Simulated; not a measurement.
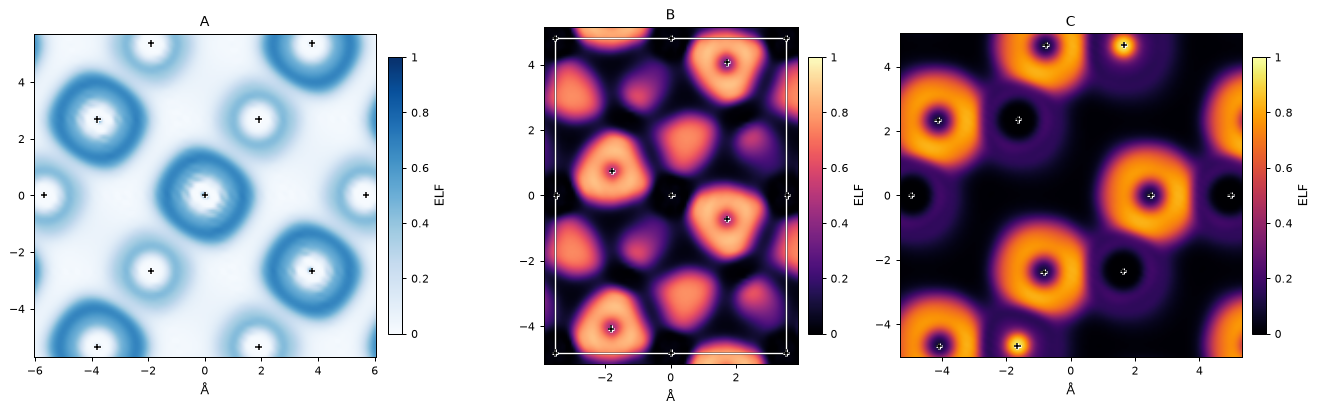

The ELF of 3 systems, each on a plane through atoms (crosses mark nuclei in the plane).

Level of theory: DFT PBE, scalar-relativistic, plane waves, PAW.

System 1: TePb, the (100) plane of the calculation cell. Space group Fm-3m; a cell that goes back to a database of computed crystals (as listed there, or changed since), not necessarily the ambient phase.

System 2: Zn$_{15}$CuSe$_{16}$ (cell with a defect), the (011̄) plane of the calculation cell. Spin-polarised.

System 3: Al$_{15}$ZnO$_{24}$ (cell with a defect), the (011) plane of the calculation cell. Spin-polarised.

```xyz
40
Lattice="-4.8086 -2.7762 4.3749 4.8086 -2.7762 4.3749 0.0000 5.5525 4.3749" Properties=species:S:1:pos:R:3 pbc="T T T"
Zn    0.0000    0.0000    1.8431
Al   -0.0042   -2.7733    6.3130
Al   -2.3996    1.3903    6.3130
Al    2.4038    1.3830    6.3130
Al    0.0000    0.0000    4.5870
Al    0.0034   -2.7517    8.9857
Al   -2.3848    1.3729    8.9857
Al    2.3814    1.3788    8.9857
Al    0.0000    0.0000    8.5030
Al   -0.0124    2.7826    4.1254
Al    2.4160   -1.3806    4.1254
Al   -2.4036   -1.4020    4.1254
Al    0.0000    0.0000   11.1850
Al    0.0013    2.7714    6.8064
Al    2.3995   -1.3868    6.8064
Al   -2.4008   -1.3846    6.8064
O     0.9337    1.3831    7.6596
O    -3.8772    1.3963    7.6675
O    -1.4730   -2.7686    7.6404
O    -1.5255    0.0260    3.3478
O    -0.7330    1.4803    5.4764
O    -0.7415   -1.2624    9.8413
O    -3.0205   -2.6548    5.4418
O     1.6764   -2.6754    5.4869
O     0.7310   -1.5002    7.6596
O     0.7852    1.3082    3.3478
O     3.1478    2.6596    7.6675
O    -1.6612    2.6599    7.6404
O    -1.6647    0.1171    7.6596
O     3.1342    0.1087    7.6404
O     0.7403   -1.3341    3.3478
O     0.7294   -4.0559    7.6675
O     1.6485   -0.1053    5.4764
O    -3.1552   -0.1141    5.4869
O    -0.7225    1.2733    9.8413
O    -0.7889    3.9432    5.4418
O    -0.9155   -1.3750    5.4764
O     3.8094   -1.2885    5.4418
O     1.4788    2.7895    5.4869
O     1.4640   -0.0110    9.8413
```

### Match each panel to its system.

Panel A is system 1, TePb: the plane holds Te and Pb. Te–Pb (3.28 Å): the ELF peaks at about 0.65 in the valence shell of Te, 1.3 Å from its nucleus, and drops to about 0.25 between the two atoms. Panel B is system 3, Al$_{15}$ZnO$_{24}$: the plane holds Al and O. Al–O (1.88 Å): the ELF peaks at about 0.85 in the valence shell of O, 0.7 Å from its nucleus, and is about 0.80 at the midpoint. Panel C is system 2, Zn$_{15}$CuSe$_{16}$: the plane holds Cu, Zn and Se. Cu–Se (2.44 Å): the ELF is about 0.50 at the midpoint.

Wall time of the runs: PBE single point (32 atoms), 11 s; PBE relaxation (2 runs, 32 to 40 atoms), 41 s to 1.9 min each. They ran on 8 threads of Arm Neoverse V1 or Arm Neoverse V2. Launch command: `dft run input.yaml --threads 8 --pin off --max-ram 16384MiB --backend cpu --events-out ev --progress --plain --runs-dir out`. Each time covers all that its run computed. The hosts were shared, so the times are rough. The program was a development build.
